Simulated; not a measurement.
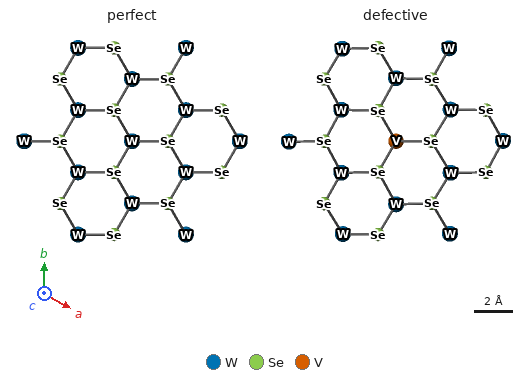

Left: perfect WSe2. Right: the same region with one point defect, after relaxing the atoms in a supercell of 42 sites. The picture is a ball-and-stick view of the atoms within 6.0 Å of one point, in a slice 3.4 Å thick across the line of sight, seen along the c axis.

Level of theory: DFT PBE+D3(BJ), scalar-relativistic, plane waves, PAW. (plane-wave cutoff 420 eV; k-point mesh 2 × 2 × 2; occupations gaussian; smearing width 0.01 eV; collinear spin) The cell is small and the k-mesh coarse, so the numbers are rough. A uniform background neutralises the charged cell. The axes drawn are those of the host's conventional cell.

### Which defect is it?

A tungsten atom is replaced by vanadium.

The charge state of the cell is +1.

### What does the relaxation do around it?

In the host the W atom has 6 Se at 2.53 Å; the V atom ends with 6 Se at 2.48 Å. Of the host's atoms, a selenium atom moves furthest from its site, by 0.06 Å.

Wall times with 42 atoms in the input, where recorded: PBE+D3(BJ) single point, 11 s on 4 threads of Intel Xeon 6975P-C (Granite Rapids); PBE+D3(BJ) relaxation, 14 min on 4 threads of Arm Neoverse V1. This isn't a like-for-like benchmark. The machines were shared, so the times are rough. The program was a development build.
